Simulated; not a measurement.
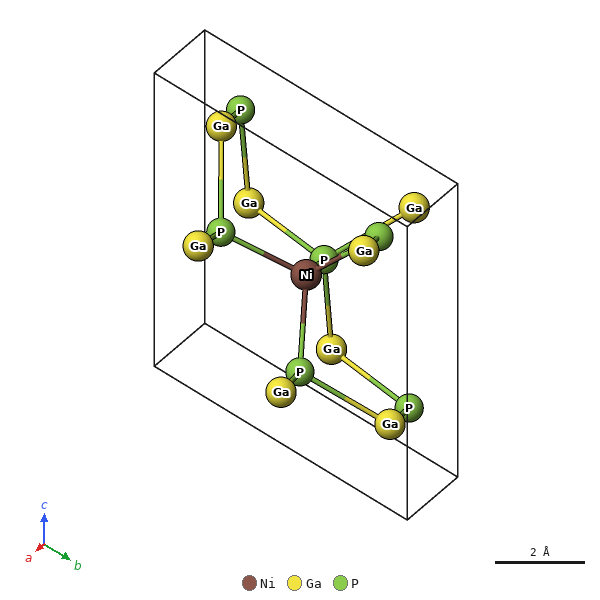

Crystal structure, ball-and-stick style, seen slightly off an axis. The supercell is outlined; an atom on or near a face, edge or corner is repeated at each equivalent position. The host is GaP, in a cell of 12 sites, and the cell carries a charge of -1.

**What defect is present?**

Nickel on a gallium site (a substitutional impurity). It is bonded to four P in a tetrahedral arrangement at about 2.2 Å.

Electronic-structure method: DFT PBE, scalar-relativistic, plane waves, PAW. Parameters: an energy cutoff of 420 eV, a 2×3×3 k-point grid, Gaussian smearing of 0.01 eV, collinear spins.

**Does a spin moment come with the defect?**

Yes, a net moment of 1.6 μB per cell in this solution.

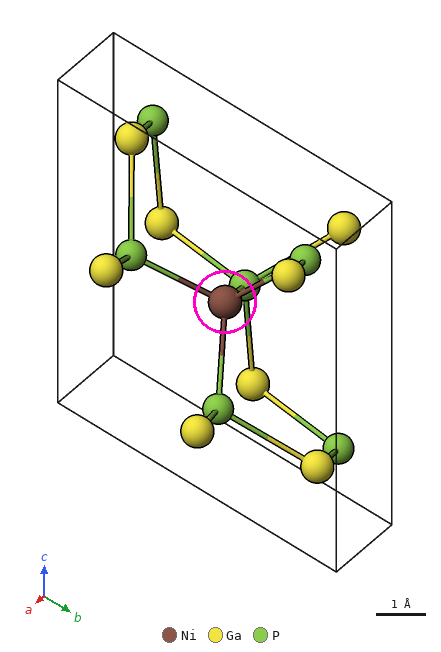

The same cell with a ring at the defect's site.

The atoms were relaxed in the host's cell with DFT PBE, scalar-relativistic, plane waves, PAW.

Cost: the PBE relaxation behind this (12 atoms in its input) needed 25 s (wall time) on 4 threads of Arm Neoverse V2, with a peak memory of 0.73 GiB. The machine was shared with other jobs. The program was a development build.
